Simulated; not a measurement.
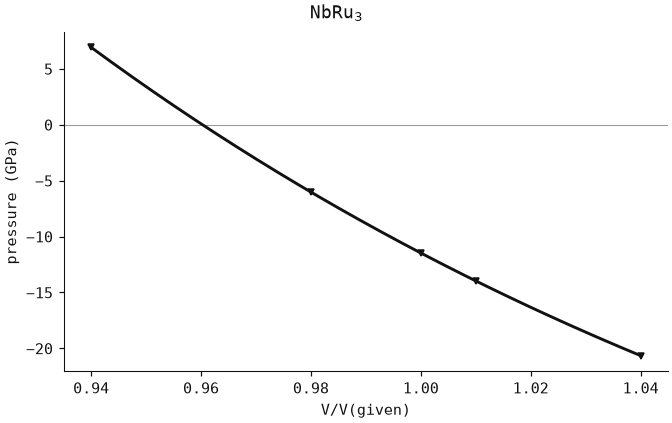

Plotted: pressure against V/V(given) for NbRu₃, space group Pm-3m (No. 221).

The given structure:
```yaml
crystal:
  lattice:
    - [3.88000, 0.00000, 0.00000]
    - [0.00000, 3.88000, 0.00000]
    - [0.00000, 0.00000, 3.88000]
  atoms:
    - { symbol: Nb, position: [0.00000, 0.00000, 0.00000] }
    - { symbol: Ru, position: [0.00000, 0.50000, 0.50000] }
    - { symbol: Ru, position: [0.50000, 0.00000, 0.50000] }
    - { symbol: Ru, position: [0.50000, 0.50000, 0.00000] }
```

Calculation: periodic Kohn-Sham DFT of a crystal at fixed atoms, scaled to the stated factor times the given cell; pressure positive in compression. Level: LDA.

- method: frozen-core PAW
- relativity: scalar
- k mesh: 9×9×9
- occupations: Fermi–Dirac
- smearing width: 0.05 eV
- wave cutoff: 420 eV
- PAW set: soft_2

V(given) is 14.60 Å³/atom.

From this curve and the settings, what does the calculation give for the largest field gradient Vzz at the same points?

The largest field gradient Vzz rises from −1.463 1e21 V/m² at V/V(given) 0.94 to 0.123 1e21 V/m² at 1.04.

```json
{"V/V(given)": "0.94", "largest field gradient Vzz (1e21 V/m²)": "-1.463"}
{"V/V(given)": "0.98", "largest field gradient Vzz (1e21 V/m²)": "-0.727"}
{"V/V(given)": "1.00", "largest field gradient Vzz (1e21 V/m²)": "-0.412"}
{"V/V(given)": "1.01", "largest field gradient Vzz (1e21 V/m²)": "-0.267"}
{"V/V(given)": "1.04", "largest field gradient Vzz (1e21 V/m²)": "0.123"}
```

Note: PAW files made with PBE; field gradient without spin-orbit coupling on heavy atoms; no gap: field gradients move with the k mesh.

Cost: 5 timed runs behind this (inputs of 4 atoms) took 4.2 to 20 s of wall time each (median 4.2 s), on one thread of Arm Neoverse V2. Launch command: `dft run input.yaml --threads 1 --pin off --max-ram 4096MiB --backend cpu --events-out ev --progress --plain --runs-dir out`. The hosts were shared, so the times are rough. The program was a development build.
